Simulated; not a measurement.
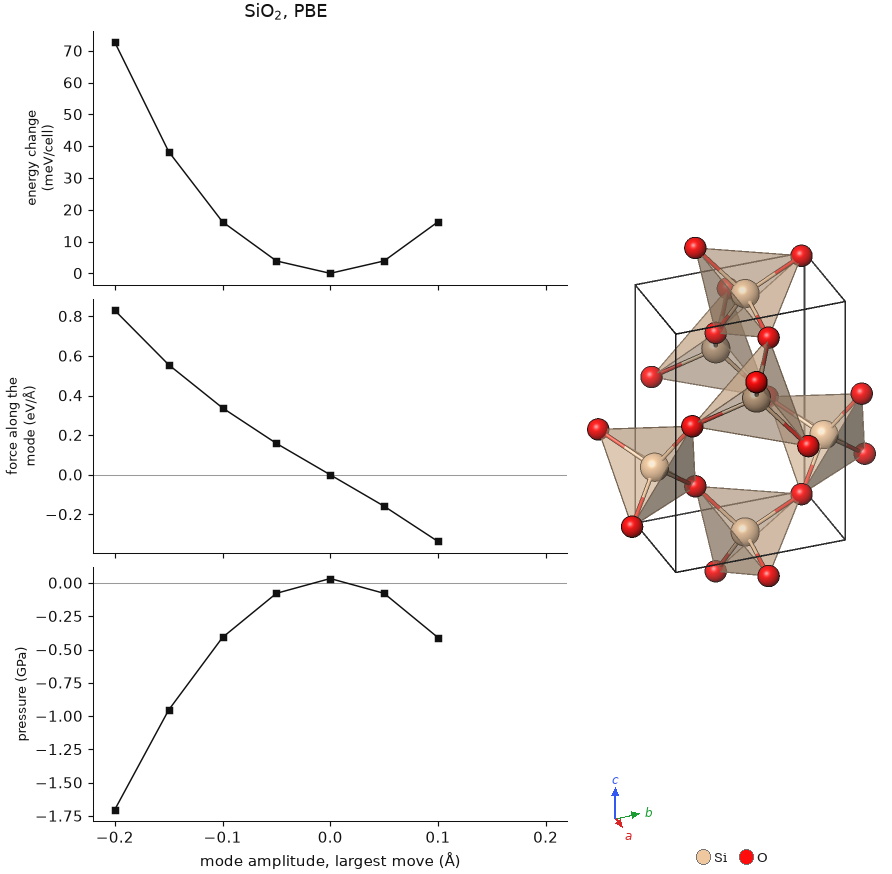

Plotted: energy change, force along the mode and pressure against mode amplitude for SiO₂, space group P3_121 (No. 152). The cell is drawn beside the plot.

Starting cell:
```yaml
crystal:
  lattice:
    - [5.02014, 0.00000, 0.00000]
    - [-2.51007, 4.34757, 0.00000]
    - [0.00000, 0.00000, 5.50896]
  atoms:
    - { symbol: Si, position: [0.47651, 0.00000, 0.33333] }
    - { symbol: Si, position: [0.00000, 0.47651, 0.66667] }
    - { symbol: Si, position: [0.52349, 0.52349, 0.00000] }
    - { symbol: O, position: [0.41446, 0.25578, 0.20544] }
    - { symbol: O, position: [0.74422, 0.15869, 0.53877] }
    - { symbol: O, position: [0.84131, 0.58554, 0.87211] }
    - { symbol: O, position: [0.25578, 0.41446, 0.79456] }
    - { symbol: O, position: [0.15869, 0.74422, 0.46123] }
    - { symbol: O, position: [0.58554, 0.84131, 0.12789] }
```

Displacement pattern for amplitude 1 (x, y, z for each atom, in the order of the cell):
| atom | x | y | z |
| --- | --- | --- | --- |
| Si1 | 0.01 | −0.20 | 0.07 |
| Si2 | −0.17 | 0.08 | −0.04 |
| Si3 | 0.16 | 0.10 | −0.03 |
| O4 | 0.27 | −0.42 | −0.58 |
| O5 | −0.72 | −0.13 | 0.69 |
| O6 | 0.02 | 0.58 | −0.11 |
| O7 | −0.06 | 0.56 | −0.05 |
| O8 | −0.24 | −0.45 | −0.61 |
| O9 | 0.73 | −0.10 | 0.66 |

How it was computed, with an electronic-structure code: a normal mode of the cell frozen into a crystal at growing amplitude, by plane-wave density functional theory with PAW datasets, free energies less that of the undisturbed cell, pressure positive in compression; scalar-relativistic. Level: PBE, no spin polarisation.

```csv
setting,value
wave cutoff,420 eV
k mesh,6×6×4
occupations,Gaussian
smearing width,0.05 eV
k shift,"(0, 0, 0) (mesh steps)"
start,relaxed
```

The points at mode amplitude 0.150 Å, 0.175 Å and 0.200 Å are left out of the plot. What values does the calculation give there?

| mode amplitude, largest move (Å) | energy change (meV/cell) | force along the mode (eV/Å) | pressure (GPa) |
| --- | --- | --- | --- |
| 0.150 | 38.2 | −0.55 | −0.955 |
| 0.175 | 53.6 | −0.68 | −1.306 |
| 0.200 | 72.4 | −0.82 | −1.705 |

Timing: 10 of the runs behind this (PBE single point; inputs of 9 atoms) took 7.6 to 32 s of wall time each (median 23 s), on 2 threads of Intel Xeon at 2.5 GHz (Skylake/Cascade Lake). Launch command: `dft run input.yaml --threads 2 --pin off --max-ram 5120MiB --backend cpu --events-out ev --progress --plain --runs-dir out`. The hosts were shared, and the program was a development build.
